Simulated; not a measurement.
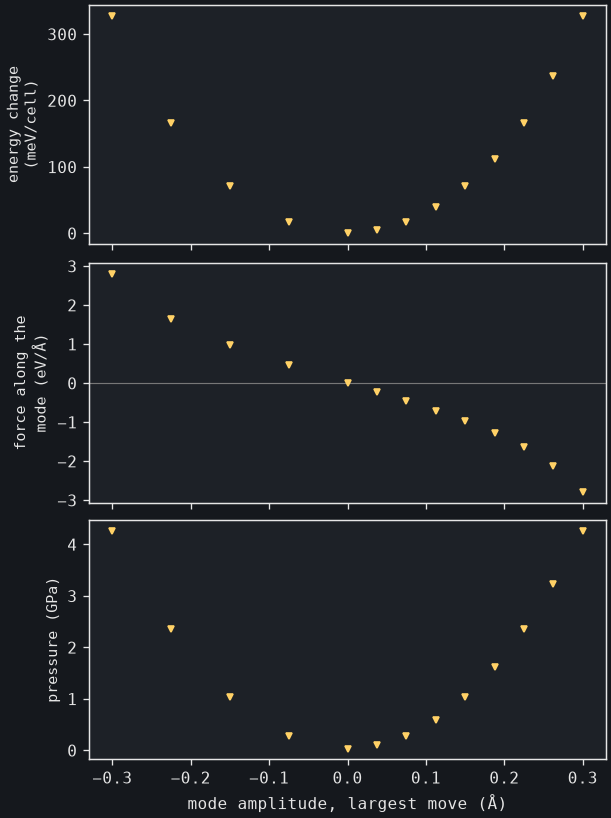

Method: a normal mode of the cell frozen into a crystal at growing amplitude, by plane-wave density functional theory with PAW datasets, free energies less that of the undisturbed cell, pressure positive in compression; scalar-relativistic. Level: PBE, no spin polarisation.

```tsv
setting	value
wave cutoff	420 eV
k mesh	16×16×16
occupations	Gaussian
smearing width	0.15 eV
k shift	(0, 0, 0) (mesh steps)
start	relaxed
```

Structure:
```xyz
2
Lattice="0.0000 3.2512 3.2512 3.2512 0.0000 3.2512 3.2512 3.2512 0.0000" Properties=species:S:1:pos:R:3 pbc="T T T"
Bi    0.0000    0.0000    0.0000
Te    3.2512    3.2512    3.2512
```

Displacement pattern for amplitude 1 (x, y, z for each atom, in the order of the cell):
| atom | x | y | z |
| --- | --- | --- | --- |
| Bi1 | 0.00 | −0.61 | 0.00 |
| Te2 | 0.00 | 1.00 | 0.00 |

Energy change, force along the mode and pressure against mode amplitude for BiTe, space group Fm-3m (No. 225).

The points at mode amplitude −0.225, −0.075, 0.15 and 0.3 follow from computed ones by symmetry.

The energy rises on both sides of the starting structure, which is therefore a minimum along this path. The energy change is 327.5 meV/cell at mode amplitude −0.3000 Å and 327.5 meV/cell at 0.3000 Å; the lowest computed point is at mode amplitude 0.0000 Å (0.0 meV/cell). The force along the mode falls from 2.79 eV/Å at mode amplitude −0.3000 Å to −2.79 eV/Å at 0.3000 Å, and changes sign near 0.000 Å. The pressure goes from 4.257 GPa at mode amplitude −0.3000 Å to 4.257 GPa at 0.3000 Å, not monotonically, with a low of 0.034 GPa at 0.0000 Å. The harmonic force constant k (E = k x²/2 near the start) is 6.08 eV/Å².

Cost: 9 of the runs behind this (PBE single point; inputs of 2 atoms) needed 5 to 62 s of wall time each (median 38 s), on 1 to 2 threads of Intel Xeon 6975P-C (Granite Rapids) or Intel Xeon at 2.5 GHz (Skylake/Cascade Lake). Launch command of the longest: `dft run input.yaml --threads 2 --pin off --max-ram 5120MiB --backend cpu --events-out ev --progress --plain --runs-dir out`. The hosts were shared, and the program was a development build.
